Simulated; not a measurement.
## Single-point calculation of Ti₃₆SeO₁₇ (part 2 of 2)

Ti₃₆SeO₁₇ (defect cell, 54 atoms in the cell); DFT PBE, scalar-relativistic, plane waves, PAW, spin-polarised; cutoff 420 eV, 3×3×1 k-mesh, Gaussian smearing of 0.05 eV, collinear spins. The structure derives from an entry of the Crystallography Open Database.

## Output, continued
```
  k-point 0 ↑: bands = ["-40.6526", "-40.6129", "-40.5712", "-40.5712", "-40.5636", "-40.5636", "-40.5630", "-40.5536", "-40.5369", "-40.5246", ... 85 levels left out ..., "-16.7706", "-16.7705", "-16.7664", "-16.7663", "-16.7511", "-16.7355", "-16.7355", "-16.7210", "-16.7209", "-16.7050", "-16.6963", "-16.6961", "-16.6957", "-16.6957", "-16.6868", "-16.6868", "-16.6757", "-16.6652", "-16.6652", "-16.6553", "-16.6553", "-16.6512", "-16.6446", "-16.6446", "-16.6301", "-16.6247", "-16.6247", "-16.6215", "-16.6215",
      "-16.5977", "-16.5977", "-16.5893", "-16.5884", "-16.5883", "-16.5862", "-16.5759", "-16.5691", "-16.5601", "-16.5601", "-16.5448", "-16.5448", "-16.5343", "-16.5342", "-16.5310", "-16.5309", "-16.5217", "-16.5109", "-16.5107", "-16.4834", "-16.4763", "-16.4448", "-16.4447", "-16.4394", "-16.4392", "-4.9029", "-4.7842", "-4.6093", "-4.5976", "-4.5894", "-4.5805", "-4.5799", "-4.5635", "-4.5628", "-4.4444", "-4.4388", "-4.4386", "-4.4268", "-4.4251", "-4.4237",
      "-4.4235", "-4.2736", "1.1923", "8.1431", "8.2931", "8.2931", "8.3138", "8.3179", "8.3181", "8.3401", "8.4261", "8.4262", "8.4520", "8.4521", "8.5141", "8.5738", "8.5955", "8.5958", "8.5991", "8.5994", "8.6849", "8.7571", "8.7572", "8.8096", "8.8097", "9.0589", "9.1182", "9.1189", "9.1268", "9.1343", "9.1450", "9.1457", "9.2226", "9.2229", "9.2307", "9.2310", "9.2925", "9.3755", "9.3868", "9.4626",
      "9.7900", "9.8149", "9.8150", "9.8180", "9.8181", "9.8809", "9.9398", "9.9627", "9.9628", "10.0587", "10.0588", "10.1263", "10.1264", "10.2208", "10.5465", "11.6905", "11.6906", "12.8449", "13.8547", "13.8549", "13.8990", "13.8990", "13.9172", "13.9599", "14.4524", "14.4610", "14.4610", "14.4948", "14.5059", "14.5061", "14.5162", "14.5828", "14.6575", "14.8839", "14.9032", "14.9033", "14.9182", "14.9355", "14.9756", "14.9757",
      "14.9934", "15.0001", "15.0002", "15.0086", "15.0088", "15.1642", "15.1776", "15.1777", "15.1845", "15.1846", "15.1966", "15.3283", "15.6007", "15.6008", "15.6683", "15.6684", "15.6889", "15.6892", "15.7197", "15.7199", "15.7345", "15.7794", "15.8852", "15.8865", "15.8866", "15.9231", "15.9233", "15.9967", "16.3833", "16.5615", "16.5615", "16.6184", "16.6185", "16.6708", "16.7431", "16.7518", "16.7519", "16.8001", "16.9718", "16.9719",
      "17.3674", "17.3675", "17.4218", "17.4639", "17.4640", "17.4979", "17.5850", "17.5851", "17.6035", "17.6231", "17.6350"]
  k-point 1 ↑: bands = ["-40.6408", "-40.6140", "-40.5904", "-40.5775", "-40.5748", "-40.5600", "-40.5549", "-40.5478", "-40.5402", "-40.5315", ... 85 levels left out ..., "-16.7668", "-16.7494", "-16.7489", "-16.7434", "-16.7382", "-16.7316", "-16.7298", "-16.7283", "-16.7189", "-16.7169", "-16.7158", "-16.7069", "-16.7038", "-16.6951", "-16.6812", "-16.6797", "-16.6785", "-16.6644", "-16.6626", "-16.6622", "-16.6566", "-16.6519", "-16.6470", "-16.6418", "-16.6399", "-16.6390", "-16.6327", "-16.6283", "-16.6280",
      "-16.6204", "-16.6199", "-16.6185", "-16.6062", "-16.6051", "-16.6001", "-16.5874", "-16.5813", "-16.5644", "-16.5580", "-16.5563", "-16.5510", "-16.5502", "-16.5470", "-16.5342", "-16.5259", "-16.5046", "-16.5029", "-16.5008", "-16.4931", "-16.4917", "-16.4756", "-16.4625", "-16.4532", "-16.4413", "-4.8461", "-4.7483", "-4.7131", "-4.6491", "-4.6285", "-4.6135", "-4.5226", "-4.5069", "-4.4981", "-4.4847", "-4.4774", "-4.4651", "-4.4494", "-4.4276", "-4.3743",
      "-4.3606", "-4.2984", "1.1931", "7.9588", "8.0365", "8.1634", "8.1685", "8.2462", "8.2708", "8.2717", "8.3061", "8.3405", "8.3759", "8.3762", "8.5851", "8.6117", "8.6907", "8.7677", "8.8228", "8.8842", "8.9649", "8.9851", "9.0391", "9.0431", "9.0734", "9.0769", "9.1502", "9.1622", "9.1848", "9.2290", "9.2434", "9.2482", "9.2821", "9.2913", "9.2971", "9.3317", "9.3444", "9.3518", "9.4326", "9.4391",
      "9.5813", "9.5825", "9.6992", "9.7301", "9.7327", "9.7437", "9.7513", "9.8090", "9.9006", "9.9347", "9.9506", "10.0005", "10.0456", "10.1884", "10.5442", "11.3553", "11.6211", "13.2445", "13.6676", "13.8339", "13.9586", "14.0147", "14.0929", "14.1075", "14.2682", "14.3311", "14.3879", "14.3903", "14.4209", "14.6494", "14.7356", "14.7698", "14.7961", "14.7987", "14.8494", "14.8926", "14.9418", "14.9566", "14.9727", "14.9974",
      "15.0085", "15.0197", "15.0321", "15.0680", "15.0951", "15.1631", "15.2021", "15.2628", "15.2645", "15.3414", "15.3943", "15.3970", "15.4323", "15.4763", "15.5189", "15.5397", "15.6022", "15.6249", "15.6399", "15.6963", "15.6965", "15.7325", "15.7548", "15.7730", "15.8281", "15.8380", "15.8906", "15.9823", "16.1062", "16.2060", "16.2764", "16.4684", "16.5585", "16.7230", "16.7752", "16.8683", "16.9274", "17.0498", "17.0517", "17.1054",
      "17.1655", "17.2274", "17.2803", "17.3175", "17.3409", "17.4068", "17.4103", "17.4676", "17.5298", "17.5507", "17.5643"]
  k-point 2 ↑: bands = ["-40.6408", "-40.6140", "-40.5904", "-40.5775", "-40.5748", "-40.5600", "-40.5549", "-40.5478", "-40.5402", "-40.5315", ... 85 levels left out ..., "-16.7668", "-16.7493", "-16.7489", "-16.7434", "-16.7382", "-16.7316", "-16.7297", "-16.7282", "-16.7189", "-16.7169", "-16.7157", "-16.7069", "-16.7038", "-16.6952", "-16.6812", "-16.6796", "-16.6786", "-16.6644", "-16.6626", "-16.6623", "-16.6565", "-16.6519", "-16.6470", "-16.6418", "-16.6399", "-16.6389", "-16.6327", "-16.6283", "-16.6280",
      "-16.6204", "-16.6199", "-16.6185", "-16.6062", "-16.6051", "-16.6001", "-16.5873", "-16.5813", "-16.5644", "-16.5580", "-16.5564", "-16.5509", "-16.5502", "-16.5470", "-16.5341", "-16.5259", "-16.5044", "-16.5030", "-16.5009", "-16.4933", "-16.4918", "-16.4757", "-16.4626", "-16.4530", "-16.4412", "-4.8461", "-4.7483", "-4.7131", "-4.6491", "-4.6286", "-4.6134", "-4.5226", "-4.5069", "-4.4981", "-4.4846", "-4.4774", "-4.4651", "-4.4494", "-4.4277", "-4.3744",
      "-4.3605", "-4.2984", "1.1931", "7.9589", "8.0365", "8.1635", "8.1685", "8.2463", "8.2709", "8.2716", "8.3061", "8.3405", "8.3759", "8.3763", "8.5851", "8.6116", "8.6907", "8.7677", "8.8227", "8.8841", "8.9649", "8.9851", "9.0390", "9.0431", "9.0732", "9.0770", "9.1501", "9.1622", "9.1848", "9.2289", "9.2434", "9.2482", "9.2822", "9.2913", "9.2970", "9.3317", "9.3444", "9.3518", "9.4327", "9.4390",
      "9.5812", "9.5825", "9.6992", "9.7301", "9.7328", "9.7436", "9.7512", "9.8091", "9.9006", "9.9347", "9.9507", "10.0005", "10.0457", "10.1883", "10.5442", "11.3552", "11.6212", "13.2445", "13.6675", "13.8339", "13.9586", "14.0147", "14.0929", "14.1075", "14.2682", "14.3310", "14.3880", "14.3903", "14.4211", "14.6494", "14.7356", "14.7698", "14.7961", "14.7987", "14.8495", "14.8927", "14.9418", "14.9566", "14.9727", "14.9974",
      "15.0085", "15.0198", "15.0320", "15.0681", "15.0950", "15.1632", "15.2020", "15.2627", "15.2644", "15.3413", "15.3944", "15.3968", "15.4323", "15.4763", "15.5190", "15.5397", "15.6023", "15.6249", "15.6400", "15.6963", "15.6967", "15.7323", "15.7547", "15.7732", "15.8283", "15.8380", "15.8907", "15.9823", "16.1060", "16.2060", "16.2764", "16.4682", "16.5584", "16.7230", "16.7752", "16.8682", "16.9272", "17.0498", "17.0517", "17.1056",
      "17.1656", "17.2274", "17.2801", "17.3176", "17.3409", "17.4068", "17.4104", "17.4677", "17.5297", "17.5508", "17.5644"]
  k-point 4 ↓: bands = ["-40.6408", "-40.6141", "-40.5904", "-40.5775", "-40.5748", "-40.5600", "-40.5550", "-40.5478", "-40.5402", "-40.5316", ... 85 levels left out ..., "-16.7668", "-16.7493", "-16.7489", "-16.7434", "-16.7382", "-16.7316", "-16.7297", "-16.7282", "-16.7189", "-16.7169", "-16.7158", "-16.7070", "-16.7038", "-16.6951", "-16.6812", "-16.6796", "-16.6786", "-16.6644", "-16.6626", "-16.6622", "-16.6565", "-16.6519", "-16.6470", "-16.6419", "-16.6399", "-16.6390", "-16.6327", "-16.6283", "-16.6280",
      "-16.6204", "-16.6199", "-16.6185", "-16.6061", "-16.6051", "-16.6001", "-16.5873", "-16.5813", "-16.5644", "-16.5580", "-16.5564", "-16.5509", "-16.5502", "-16.5470", "-16.5342", "-16.5259", "-16.5045", "-16.5029", "-16.5009", "-16.4932", "-16.4917", "-16.4756", "-16.4626", "-16.4531", "-16.4413", "-4.8461", "-4.7483", "-4.7131", "-4.6491", "-4.6286", "-4.6135", "-4.5226", "-4.5068", "-4.4982", "-4.4846", "-4.4775", "-4.4651", "-4.4494", "-4.4277", "-4.3743",
      "-4.3605", "-4.2984", "1.1931", "7.9588", "8.0365", "8.1635", "8.1685", "8.2462", "8.2710", "8.2715", "8.3061", "8.3405", "8.3759", "8.3762", "8.5852", "8.6116", "8.6908", "8.7676", "8.8227", "8.8842", "8.9649", "8.9851", "9.0391", "9.0432", "9.0732", "9.0771", "9.1502", "9.1623", "9.1848", "9.2289", "9.2434", "9.2481", "9.2822", "9.2912", "9.2971", "9.3319", "9.3444", "9.3518", "9.4327", "9.4390",
      "9.5812", "9.5826", "9.6991", "9.7301", "9.7326", "9.7440", "9.7510", "9.8092", "9.9006", "9.9346", "9.9507", "10.0005", "10.0456", "10.1882", "10.5442", "11.3552", "11.6213", "13.2445", "13.6676", "13.8339", "13.9586", "14.0147", "14.0929", "14.1075", "14.2682", "14.3310", "14.3879", "14.3903", "14.4211", "14.6494", "14.7356", "14.7697", "14.7962", "14.7987", "14.8494", "14.8926", "14.9418", "14.9566", "14.9728", "14.9974",
      "15.0084", "15.0198", "15.0321", "15.0681", "15.0951", "15.1630", "15.2021", "15.2628", "15.2643", "15.3413", "15.3944", "15.3969", "15.4323", "15.4763", "15.5190", "15.5397", "15.6023", "15.6249", "15.6400", "15.6963", "15.6967", "15.7323", "15.7548", "15.7732", "15.8283", "15.8379", "15.8907", "15.9823", "16.1061", "16.2060", "16.2764", "16.4684", "16.5585", "16.7229", "16.7752", "16.8684", "16.9272", "17.0498", "17.0517", "17.1057",
      "17.1655", "17.2274", "17.2803", "17.3175", "17.3409", "17.4067", "17.4104", "17.4677", "17.5297", "17.5507", "17.5645"]
--- Löwdin populations: 54 sites ---
  site symbol       q [e]    m [muB]
     0     Ti     11.6551     0.0000
     1     Ti     11.5378    -0.0000
     2     Ti     11.5188    -0.0000
     3     Ti     11.5357     0.0000
     4     Ti     11.5189    -0.0000
     5     Ti     11.5356     0.0000
     6     Ti     11.5371    -0.0000
     7     Ti     11.5358     0.0000
     8     Ti     11.5371    -0.0000
     9     Ti     11.5357     0.0000
    10     Ti     11.5188    -0.0000
    11     Ti     11.5357     0.0000
    12     Ti     11.6552     0.0000
    13     Ti     11.5380    -0.0000
    14     Ti     11.5372    -0.0000
    15     Ti     11.5358     0.0000
    16     Ti     11.6552     0.0000
    17     Ti     11.5378    -0.0000
    18     Ti     11.5378    -0.0000
    19     Ti     11.6552     0.0000
    20     Ti     11.5358     0.0000
    21     Ti     11.5371    -0.0000
    22     Ti     11.5379    -0.0000
    23     Ti     11.6552     0.0000
    24     Ti     11.5355     0.0000
    25     Ti     11.5189    -0.0000
    26     Ti     11.5357     0.0000
    27     Ti     11.5371    -0.0000
    28     Ti     11.5358     0.0000
    29     Ti     11.5371    -0.0000
    30     Ti     11.5357     0.0000
    31     Ti     11.5188    -0.0000
    32     Ti     11.5356     0.0000
    33     Ti     11.5189    -0.0000
    34     Ti     11.5379    -0.0000
    35     Ti     11.6552     0.0000
    36     Se     16.0189    -0.0000
    37      O      6.6773    -0.0000
    38      O      6.6942    -0.0000
    39      O      6.6781    -0.0000
    40      O      6.6942    -0.0000
    41      O      6.6782    -0.0000
    42      O      6.6941    -0.0000
    43      O      6.6782    -0.0000
    44      O      6.6942    -0.0000
    45      O      6.6782    -0.0000
    46      O      6.6778     0.0000
    47      O      6.6796    -0.0000
    48      O      6.6942    -0.0000
    49      O      6.6781    -0.0000
    50      O      6.6777     0.0000
    51      O      6.6797    -0.0000
    52      O      6.6942    -0.0000
    53      O      6.6782    -0.0000
  spilling = 0.008059 (of n_electrons = 550.000000)
--- Band densities, each state counted as filled ---
  window                                       electrons  max residual (eV)  cut levels
  e_range: [-0.25, 0.25]             4.777778 + 4.777778             1.3e-6           0
  e_range: [-1.2, 0]               25.666667 + 25.666667             1.8e-6           0
  e_range: [0, 1.2]                18.000000 + 18.000000             1.5e-6           0
```

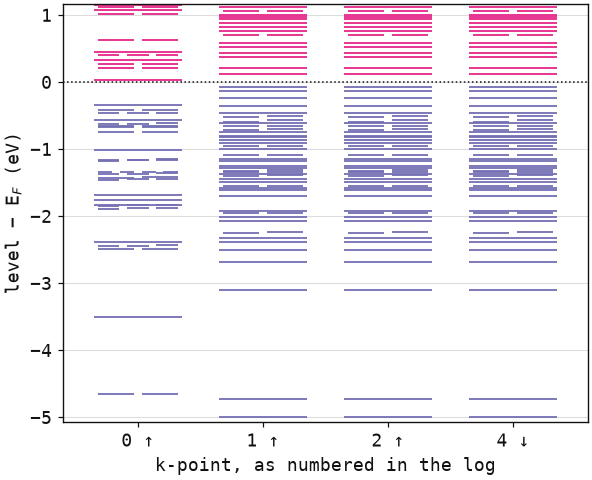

*Kohn–Sham levels near the Fermi level (dotted) at the few k-points that the log prints; levels within 0.02 eV of each other stand side by side.*

The system is metallic on the full mesh.

## Summary

- outcome: converged
- electrons treated: 550
- free energy: −105150.8123 eV
- Fermi energy: 16.349 eV
- gap on the k-point mesh: none (metallic)
- net moment of the cell: 0.00 μB
- integrated absolute moment: 0.00 μB
- largest force (length of the vector): 0.018 eV/Å
- wall time: 17 min (CPU time 2.2 h)
- peak memory: 9.5 GiB

Warnings of the run: no lower state was ruled out. The k-point mesh may be coarse for a cell of this size, so the results may not be converged.

Hardware used: 8 threads of Arm Neoverse N1. The host was shared with other jobs. The program was a development build.
